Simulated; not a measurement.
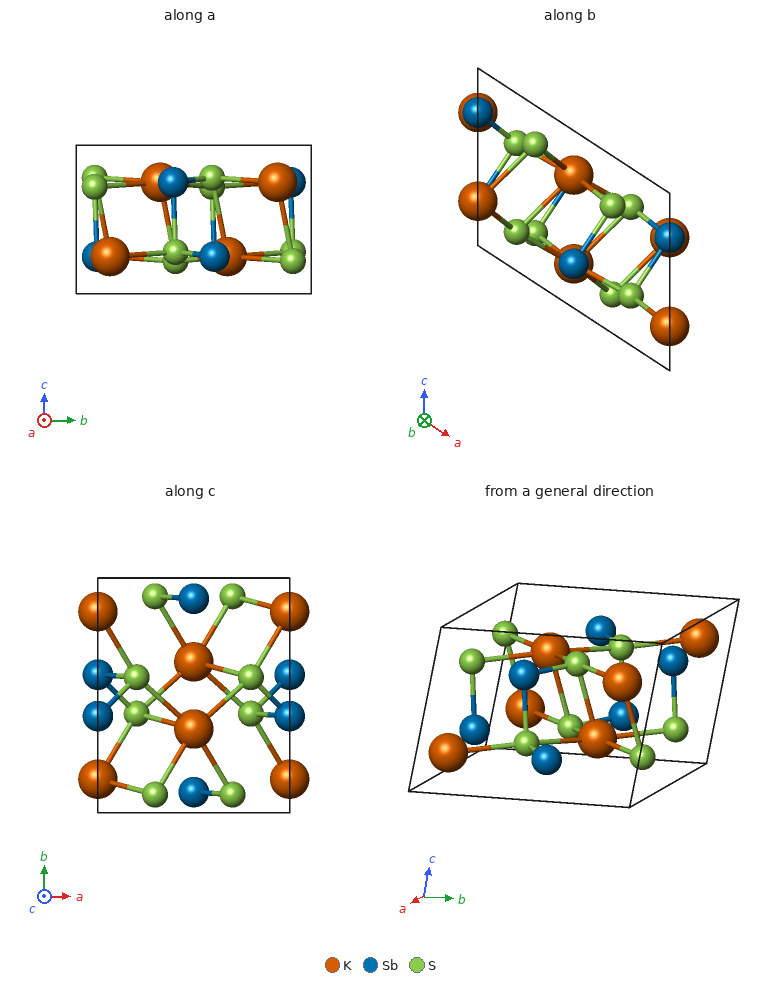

Figure: ball-and-stick view along the a axis, along the b axis, along the c axis and from a general direction. The frame is the conventional unit cell; atoms at its boundary are shown with their periodic copies.

Lattice parameters: a = 8.69 Å, b = 8.91 Å, c = 6.73 Å, α = 90.00°, β = 123.13°, γ = 90.00°.

Bonds shown: K–S up to 3.92 Å, S–Sb up to 3.01 Å (cut-off distances).

What is the formula of the compound?

Answer. KSbS₂. The cell holds 4 K, 4 Sb, 8 S, counting shared atoms by their share.

What space-group symmetry does the structure have?

Answer. C2/c (No. 15), with K on 4e, Sb on 4e and S on 8f.

What kind of network do the bonds form?

Answer. With all bonds counted the structure is a three-dimensional framework. Leaving out the bonds to K, what remains is SbS2 chains along [001].

The structure was taken from a structure listed in the Materials Project. The cell was then strained or its atoms displaced on purpose. The program was used for an electronic-structure calculation on it.

At this level of theory the cell isn't at rest (compressed, at 6 GPa and force components up to 1.3 eV/Å), so its distances can differ from those at equilibrium, the more so the softer the solid.

The PBE single point behind this (8 atoms in its input) took 51 s (wall time) on one thread of Arm Neoverse V2, with a peak memory of 0.78 GiB. Launch command: `dft run input.yaml --threads 1 --pin off --max-ram 2560MiB --backend cpu --events-out ev --progress --plain --runs-dir out`. The host was shared, and the program was a development build.
